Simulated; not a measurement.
Consider MgGeP₂.

Space group I-42d. The cell comes from a database of computed structures, not from a measurement.

```xyz
16
Lattice="0.0000 -5.7593 0.0000 5.7593 0.0000 0.0000 0.0000 0.0000 10.6241" Properties=species:S:1:pos:R:3 pbc="T T T"
Mg    0.0000   -2.8796    2.6560
Mg    2.8796    0.0000    7.9680
Mg    2.8796   -2.8796    0.0000
Mg    0.0000    0.0000    5.3120
Ge    2.8796    0.0000    2.6560
Ge    0.0000   -2.8796    7.9680
Ge    0.0000    0.0000    0.0000
Ge    2.8796   -2.8796    5.3120
P     1.6151   -1.4398    3.9840
P     4.4948   -4.3195    9.2961
P     4.1442   -4.3195    3.9840
P     1.2645   -1.4398    9.2961
P     1.4398   -4.4948    1.3280
P     4.3195   -1.6151    6.6400
P     4.3195   -1.2645    1.3280
P     1.4398   -4.1442    6.6400
```

All numbers below come from DFT PBE, scalar-relativistic, plane waves, PAW.

> What makes up the frontier states of this crystal?

It is gapped, with a Kohn–Sham gap of 1.5 eV on the k-point mesh.
- The top of the valence band: P 3p (95 %) by Löwdin projection on a minimal orbital set; in space P about 90 %, Ge little and Mg little.
- The bottom of the conduction band: P 3p (50 %), Ge 4s (25 %) and Ge 4p (15 %) by Löwdin projection on a minimal orbital set; in space P about 75 %, Ge about 20 % and Mg little.

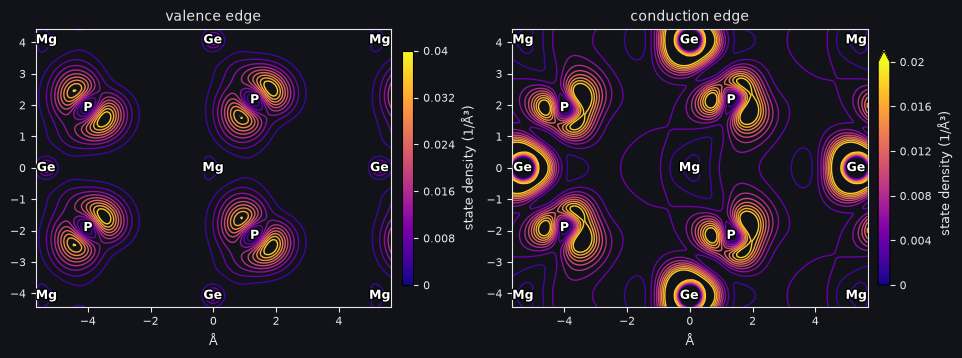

Computed densities of these states (windows −0.6 to 0.0 eV and +1.5 to +2.1 eV about the valence-band maximum) on the (110) plane of the conventional cell.

In a PAW calculation such maps are meaningful between the atoms, not at the nuclei.

Of two timed runs behind this (inputs of 8 atoms), the shorter needed 43 s of wall time and the longer 2.2 min, on 2 threads of Arm Neoverse N1. Launch command: `dft run input.yaml --threads 2 --pin off --max-ram 4096MiB --backend cpu --events-out ev --progress --plain --runs-dir out`. The hosts were shared with other jobs. The program was a development build.
